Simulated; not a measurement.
**C (slab): density, localisation and related maps**

The calculation's input:

```
crystal:
  lattice:
    - [2.4649796655, 0.0, 0.0]
    - [-1.2324898327, 2.1347350101, 0.0]
    - [0.0, 0.0, 32.4768654965]
  atoms:
    - { symbol: C, position: [0.0, 0.0, 0.2617247725] }
    - { symbol: C, position: [0.6666666667, 0.3333333334, 0.2617247653] }
    - { symbol: C, position: [0.0, 0.0, 0.3654668137] }
    - { symbol: C, position: [0.3333333333, 0.6666666667, 0.3654668064] }
    - { symbol: C, position: [0.0, 0.0, 0.4692088548] }
    - { symbol: C, position: [0.6666666667, 0.3333333334, 0.4692088475] }
    - { symbol: C, position: [0.0, 0.0, 0.5729508958] }
    - { symbol: C, position: [0.3333333333, 0.6666666667, 0.5729508886] }
    - { symbol: C, position: [0.0, 0.0, 0.676692937] }
    - { symbol: C, position: [0.6666666667, 0.3333333334, 0.6766929298] }
    - { symbol: C, position: [0.0, 0.5, 0.7599449566] }
basis:
  ecutwfc: 420
kpoints:
  mp_grid: { grid: [12, 12, 1] }
hamiltonian:
  xc: pbe
  dispersion: d3bj
scf:
  occupations: { method: gaussian, width: 0.1 }
output:
  forces: true
  stress: true
  eigenvalues: true
  write_density: true
  write_potential: true
  elf: true
  volumetric_format: npy
efield:
  axis: 3
  dipole_correction: true
  ramp_width: 0.04
```

Run with:

```sh
dft run input.yaml --threads 2 --pin off --max-ram 5120MiB --backend cpu --events-out ev --progress --plain --runs-dir out
```

Level of theory: DFT PBE+D3(BJ), scalar-relativistic, plane waves, PAW.

In a PAW calculation such maps are meaningful between the atoms, not at the nuclei.

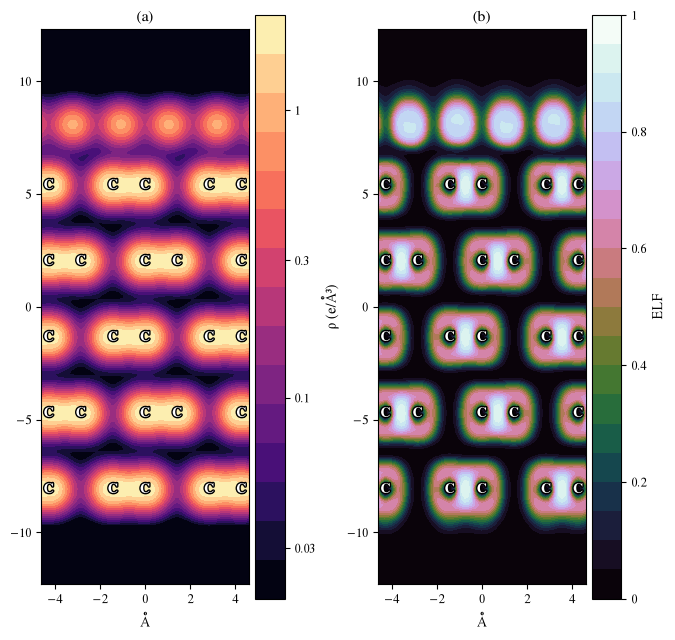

Figure 1. (a) valence electron density; (b) electron localisation function on the (110) plane of the calculation cell, a cut from vacuum to vacuum.

### Interpret the plot.

Atoms in the plane: C. Atoms just off the plane (C, 0.6 Å away) can leave unmarked features too. C–C (1.42 Å): the density is about 2 e/Å³ at the midpoint; the ELF peaks at about 0.95 between the atoms. The density dies away to nearly zero in the vacuum.

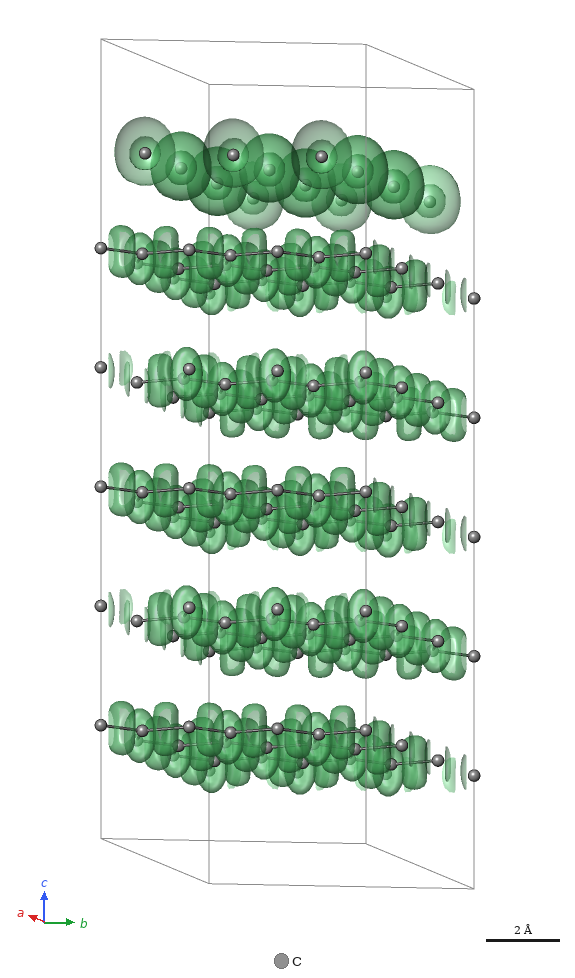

Figure 2. Isosurface of the electron localisation function at 0.75 (green), seen at an oblique angle. Core shells and regions of very low density are left out. Sticks mark near contacts.

### Where are the electrons localised?

The ELF exceeds this value in 15 regions between bonded C–C atoms and one region wrapped around C (its valence shell), counted in one cell of 11 atoms. Counts are for one cell; the picture repeats the cell along the surface.

### Metal or insulator at this level of theory?

It has no gap at the Fermi level at this level of theory.

Time and hardware: the PBE+D3(BJ) single point behind this (11 atoms in its input) needed 20 s on 2 threads of Intel Xeon Platinum 8488C (Sapphire Rapids), with a peak memory of 0.56 GiB. The host was shared with other jobs. The program was a development build.
